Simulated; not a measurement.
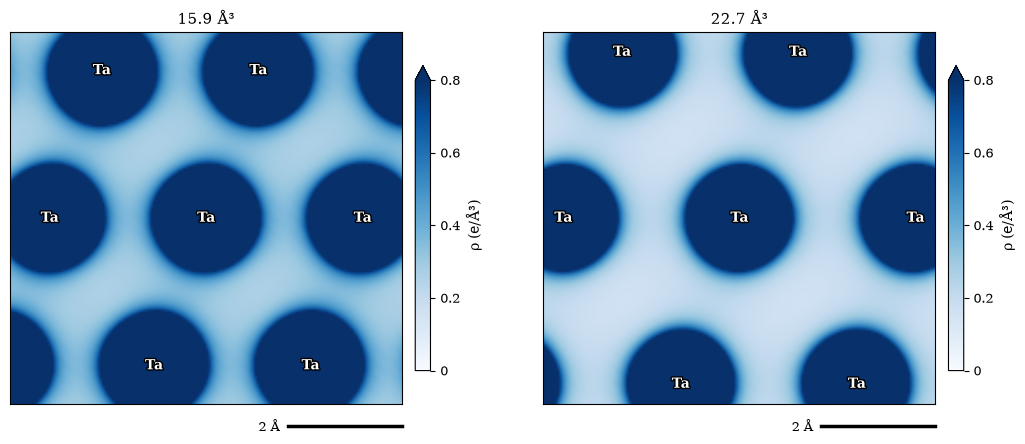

Ta. The valence pseudo-density of cells scaled evenly to different volumes (given per atom above each panel), on the (011̄) plane of each (indices in the axes of the cell below), at one length scale and on one colour scale.

Computed without spin polarisation.

Level of theory: DFT PBE, scalar-relativistic, plane waves, PAW.

In a PAW calculation such maps are meaningful between the atoms, not at the nuclei.

The largest cell:

```
CELL_PARAMETERS angstrom
-1.78338 1.78338 1.78338
1.78338 -1.78338 1.78338
1.78338 1.78338 -1.78338
ATOMIC_POSITIONS crystal
Ta 0.00000 0.00000 0.00000
```

| volume (Å³/atom) | Ta–Ta contact in the plane (Å) | ρ at its midpoint (e/Å³) | pressure (GPa) | 
| --- | --- | --- | --- |
| 15.93 | 2.746 | 0.359 | 34.9 | 
| 20.26 | 2.975 | ? | ? | 
| 22.69 | 3.089 | 0.228 | −27.7 | 

Question: Estimate the missing row, and compare with the calculation.

Answer: Over the known rows ln ρ falls by 1.32 per Å of Ta–Ta distance (the line through the two), which gives 0.265 e/Å³ at 2.975 Å; the calculation gives 0.262 e/Å³. For the pressure, a straight line in volume between the neighbouring rows gives −5.2 GPa; the calculation gives −16.4, lower because pressure rises ever faster on compression.

Timing: 3 timed runs behind this (PBE single point) took 2.6 to 3.7 s of wall time each, on one thread of Arm Neoverse V2. Launch command: `dft run input.yaml --threads 1 --pin off --max-ram 2560MiB --backend cpu --events-out ev --progress --plain --runs-dir out`. The hosts were shared, and the program was a development build.
